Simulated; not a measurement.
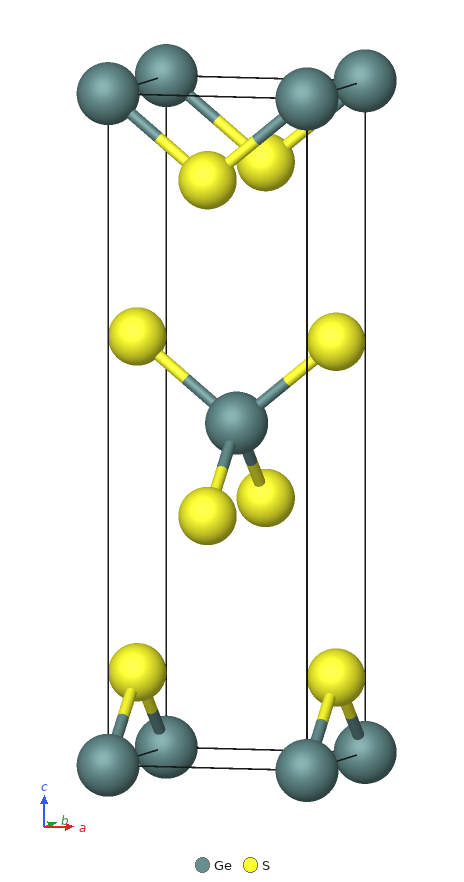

Shown here is a ball-and-stick view of the crystal, taken from a general direction. The wireframe shows the conventional unit cell. Cell: a = 3.501 Å, b = 3.501 Å, c = 11.395 Å, α = 90.00°, β = 90.00°, γ = 90.00°.

What structure is drawn here?

Its composition is GeS₂. Space group: P4_2/nmc (No. 137). Lattice: primitive tetragonal. Atoms per cell: 6 (2 Ge, 4 S). Around each Ge lie four S in a distorted tetrahedral arrangement at about 2.3 Å. S is linked to two Ge in a bent arrangement at about 2.3 Å. The bonds build GeS2 layers parallel to (001).

The structure comes from a structure listed in the Materials Project. It was relaxed at fixed volume with DFT PBE+D3(BJ), scalar-relativistic, plane waves, PAW.

Timing: the PBE+D3(BJ) fixed-volume relaxation behind this (6 atoms in its input) needed 42 s of wall time on one thread of Intel Xeon Platinum 8488C (Sapphire Rapids), with a peak memory of 0.53 GiB. The host was shared, and the program was a development build.
